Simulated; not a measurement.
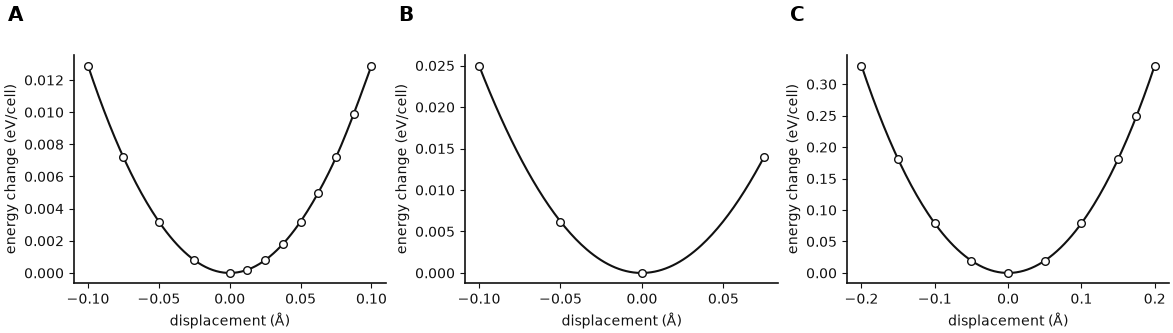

Each panel shows the energy change against displacement for one of these solids: BaGa₂H₂, P-3m1 (No. 164), 17.4 Å³/atom, moved element Ga, direction [0.0, 0.0, -1.0]; NbRu, P4/mmm (No. 123), 15.2 Å³/atom, moved element Nb, direction [0.57735, 0.57735, 0.57735]; YAu, Pm-3m (No. 221), 22.5 Å³/atom, moved element Au, direction [-0.57735, -0.57735, -0.57735].

Method: all atoms of one element of a crystal moved along a line, all else fixed, by plane-wave density functional theory with PAW datasets, free energies less that of the undisturbed cell; scalar-relativistic. Level: r2SCAN, no spin polarisation.

> Which panel belongs to which solid?

A is YAu (energy change from 0.0000 eV/cell to 0.0129 eV/cell); B is NbRu (energy change from 0.0000 eV/cell to 0.0250 eV/cell); C is BaGa₂H₂ (energy change from 0.0000 eV/cell to 0.3296 eV/cell).

For BaGa₂H₂, limits of the calculation: reference crystal is not relaxed.

For NbRu, limits of the calculation: reference crystal is not relaxed.

For YAu, limits of the calculation: reference crystal is not relaxed.

Cost: 19 of the runs behind this (r2SCAN single point; inputs of 2 to 5 atoms) took 14 s to 4.3 min of wall time each (median 52 s), on one thread of various Arm Neoverse processors. The hosts were shared, and the program was a development build.
